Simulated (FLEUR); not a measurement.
**A series of single points on NbC**

System: NbC (Fm-3m, 2 atoms in the cell).
Method: Kohn-Sham DFT of a periodic cell, RPBE, all-electron, no spin polarisation (FLEUR MaX-R8.1 (later development tree)).

The 5 runs differ only in the geometry, by an even scaling of the cell at fixed fractional positions. The structure derives from an entry of the Crystallography Open Database.

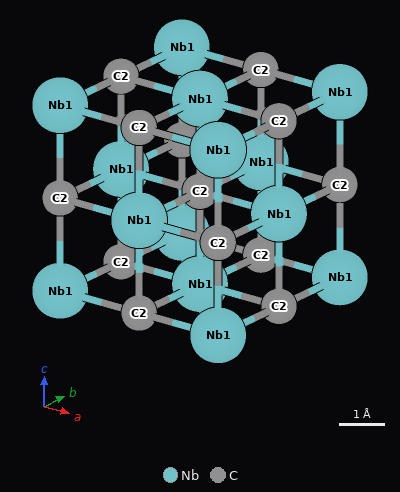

Figure 1. The structure of run 3 (ball-and-stick view of the cell 4 times as large as that of the calculation, set on its symmetry axes, seen at an oblique angle; atoms are numbered from 1 in the order of the input).

## Input of run 3
```
<?xml version="1.0" encoding="UTF-8" standalone="no"?>
<fleurInput fleurInputVersion="0.39">
   <comment>
      NbC                                                                                                 
   </comment>
   <calculationSetup>
      <cutoffs Kmax="4.83" Gmax="15.0" GmaxXC="15.0" numbands="0"/>
      <scfLoop itmax="60" minDistance="0.00001" maxIterBroyd="15" imix="Anderson" alpha="0.05" precondParam="0.0" spinf="2.0" sdNocoIR="T"/>
      <coreElectrons ctail="T" frcor="F" kcrel="0" coretail_lmax="0"/>
      <xcFunctional name="Rpbe" relativisticCorrections="F"/>
      <magnetism jspins="1"/>
      <soc l_soc="F" theta="0.0" phi="0.0" spav="F"/>
      <expertModes spex="0" secvar="F"/>
      <geometryOptimization l_f="F" forcealpha="1.0" forcemix="BFGS" epsdisp="0.00001" epsforce="0.00001"/>
      <ldaU l_linMix="F" mixParam="0.05" spinf="1.0"/>
   </calculationSetup>
   <cell>
      <bzIntegration valenceElectrons="17.0" mode="hist" fermiSmearingEnergy="0.00183747">
         <kPointListSelection listName="default-1"/>
         <!-- k-points included here -->
         <xi:include xmlns:xi="http://www.w3.org/2001/XInclude" href="kpts.xml"> </xi:include>
      </bzIntegration>
      <!-- symmetry operations included here -->
      <xi:include xmlns:xi="http://www.w3.org/2001/XInclude" href="sym.xml"> </xi:include>
      <bulkLattice scale="1.0000000000">
         <bravaisMatrix>
            <row-1>    0.0000000000000000     4.2226875117249296     4.2226875117249296</row-1>
            <row-2>    4.2226875117249296     0.0000000000000000     4.2226875117249296</row-2>
            <row-3>    4.2226875117249296     4.2226875117249296     0.0000000000000000</row-3>
         </bravaisMatrix>
      </bulkLattice>
   </cell>
   <atomSpecies>
      <species name="Niobium (Nb)" element="Nb" atomicNumber="41">
         <mtSphere radius="2.3" gridPoints="783" logIncrement="0.016"/>
         <atomicCutoffs lmax="9" lnonsphr="7"/>
         <electronConfig flipSpins="F">
            <coreConfig>(1s1/2) (2s1/2) (2p1/2) (2p3/2) (3s1/2) (3p1/2) (3p3/2) (3d3/2) (3d5/2)</coreConfig>
            <valenceConfig>(4s1/2) (4p1/2) (4p3/2) (5s1/2) (4d3/2) (4d5/2)</valenceConfig>
            <stateOccupation state="(5s1/2)" spinUp="0.500000" spinDown="0.500000"/>
            <stateOccupation state="(4d3/2)" spinUp="0.800000" spinDown="0.800000"/>
            <stateOccupation state="(4d5/2)" spinUp="1.200000" spinDown="1.200000"/>
         </electronConfig>
         <energyParameters s="5" p="5" d="4" f="4"/>
         <lo type="SCLO" l="0" n="4" eDeriv="0"/>
         <lo type="SCLO" l="1" n="4" eDeriv="0"/>
         <lo type="SCLO" l="1" n="4" eDeriv="1"/>
         <lo type="SCLO" l="2" n="4" eDeriv="2"/>
         <lo type="SCLO" l="3" n="4" eDeriv="2"/>
      </species>
      <species name="Carbon (C)" element="C" atomicNumber="6">
         <mtSphere radius="1.49" gridPoints="509" logIncrement="0.02"/>
         <atomicCutoffs lmax="8" lnonsphr="6"/>
         <electronConfig flipSpins="F">
            <coreConfig>(1s1/2)</coreConfig>
            <valenceConfig>(2s1/2) (2p1/2) (2p3/2)</valenceConfig>
            <stateOccupation state="(2p1/2)" spinUp="0.333333" spinDown="0.333333"/>
            <stateOccupation state="(2p3/2)" spinUp="0.666667" spinDown="0.666667"/>
         </electronConfig>
         <energyParameters s="2" p="2" d="3" f="4"/>
         <lo type="SCLO" l="0" n="2" eDeriv="2"/>
         <lo type="SCLO" l="1" n="2" eDeriv="2"/>
         <lo type="SCLO" l="2" n="3" eDeriv="2"/>
      </species>
   </atomSpecies>
   <atomGroups>
      <atomGroup species="Niobium (Nb)">
         <relPos label="                   1">.0000000000 .0000000000 .0000000000</relPos>
         <force calculate="T" relaxXYZ="TTT"/>
      </atomGroup>
      <atomGroup species="Carbon (C)">
         <relPos label="                   2">1.000/2.000 1.000/2.000 1.000/2.000</relPos>
         <force calculate="T" relaxXYZ="TTT"/>
      </atomGroup>
   </atomGroups>
   <output dos="F" band="F" slice="F">
      <checks vchk="F" cdinf="F"/>
      <bandDOS minEnergy="-.5*Htr" maxEnergy="0.5*Htr" sigma="0.015" storeEVData="T"/>
      <vacuumDOS vacdos="F" integ="F" star="F" nstars="0" locx1="0.0" locy1="0.0" locx2="0.0" locy2="0.0" nstm="0" tworkf="0.0"/>
      <unfoldingBand unfoldBand="F" supercellX="1" supercellY="1" supercellZ="1"/>
      <plotting iplot="0" polar="F">
         <plot TwoD="T" vec1="  1.0  0.0  0.0" vec2="  0.0  1.0  0.0" vec3="  0.0  0.0  1.0" zero="  0.0  0.0  0.0" file="plot"/>
      </plotting>
      <chargeDensitySlicing numkpt="0" minEigenval="0.0" maxEigenval="0.0" nnne="0" pallst="F"/>
      <specialOutput eonly="F"/>
      <moessbauerParams electricFieldGradient="T" isomerShift="T" coreHyperfine="T" valenceHyperfine="T"/>
      <magneticCircularDichroism mcd="F" energyLo="-10.0" energyUp="0.0"/>
   </output>
  <!-- We include the file relax.xml here to enable relaxations (see documentation) -->
  <xi:include xmlns:xi="http://www.w3.org/2001/XInclude" href="relax.xml"> <xi:fallback/> </xi:include>
</fleurInput>
```

Command:
```bash
inpgen -f crystal.txt -profile fastHighL; fleur_MPI
```

Lattice vectors (Å) and fractional positions of run 3:
```
   0.000000    2.234550    2.234550
   2.234550    0.000000    2.234550
   2.234550    2.234550    0.000000
Nb  0.000000  0.000000  0.000000
C   0.500000  0.500000  0.500000
```

Run 4 has the same physical settings and fractional positions; its lattice vectors (Å) are:
```
   0.000000    2.263955    2.263955
   2.263955    0.000000    2.263955
   2.263955    2.263955    0.000000
```

## Results, with one run withheld

```tsv
run	volume per atom (Å³)	free energy per atom, from the lowest run given (meV)
1	10.488	73.47
2	10.711	38.40
3	11.158	0.00
4	11.604	?
5	11.827	7.09
```

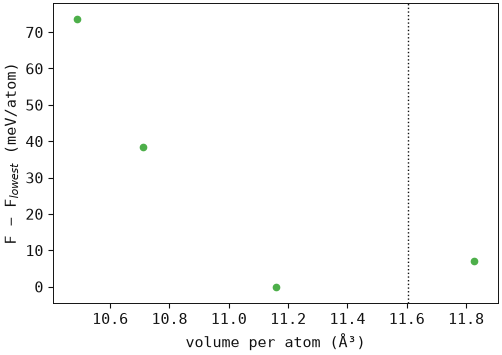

Figure 2. Free energy per atom of the runs given; the dotted line marks run 4.

What should run 4 give?

A quadratic polynomial in V^(−2/3) (the Birch–Murnaghan form), fitted to the 4 runs given, misses them by at most 0.07 meV per atom. With x = V^(−2/3) − 0.20185 Å⁻², it reads F = 7.2223 + 5539.4 x + 6.0012e+05 x² (meV per atom). At run 4 it gives −2.83 meV per atom, and the run itself gives −2.78. The fit has its minimum at 11.416 Å³ per atom, where V d²F/dV² gives 291 GPa: the bulk modulus at this level, since symmetry fixes the shape and the positions.

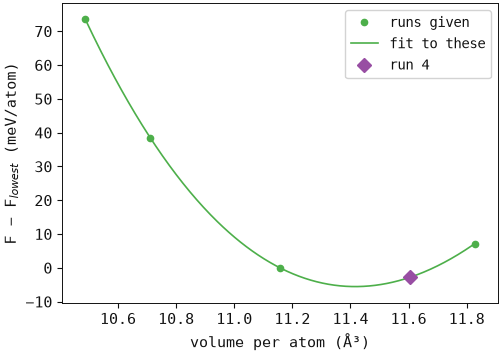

Figure 3. The fit and the withheld run.

## End of the output (run 4)
```
[...]

 Iteration:    10   Distance:       0.04407262 me/bohr^3
Nuclear radius smaller than smallest radial mesh point for atom type 2 -- skipping its core isomer shift
Nuclear radius smaller than smallest radial mesh point for atom type 2 -- skipping its isomer shift

 Iteration:    11   Distance:       0.01304950 me/bohr^3
Nuclear radius smaller than smallest radial mesh point for atom type 2 -- skipping its core isomer shift
Nuclear radius smaller than smallest radial mesh point for atom type 2 -- skipping its isomer shift

 Iteration:    12   Distance:       0.00041094 me/bohr^3
Nuclear radius smaller than smallest radial mesh point for atom type 2 -- skipping its core isomer shift
Nuclear radius smaller than smallest radial mesh point for atom type 2 -- skipping its isomer shift

 Iteration:    13   Distance:       0.00134643 me/bohr^3
Nuclear radius smaller than smallest radial mesh point for atom type 2 -- skipping its core isomer shift
Nuclear radius smaller than smallest radial mesh point for atom type 2 -- skipping its isomer shift

 Iteration:    14   Distance:       0.00005978 me/bohr^3
Nuclear radius smaller than smallest radial mesh point for atom type 2 -- skipping its core isomer shift
Nuclear radius smaller than smallest radial mesh point for atom type 2 -- skipping its isomer shift

 Iteration:    15   Distance:       0.00001912 me/bohr^3
Nuclear radius smaller than smallest radial mesh point for atom type 2 -- skipping its core isomer shift
Nuclear radius smaller than smallest radial mesh point for atom type 2 -- skipping its isomer shift

 Iteration:    16   Distance:       0.00001654 me/bohr^3
Nuclear radius smaller than smallest radial mesh point for atom type 2 -- skipping its core isomer shift
Nuclear radius smaller than smallest radial mesh point for atom type 2 -- skipping its isomer shift

 Iteration:    17   Distance:       0.00000878 me/bohr^3

 ********************************************************************
 Run finished successfully
 Stop message:
   all done
 ********************************************************************
```

Timing: 5 timed runs behind this (RPBE equation of state; inputs of 2 atoms) needed 23 to 27 s of wall time each (median 25 s), on one thread of Arm Neoverse V2. The hosts were shared with other jobs.
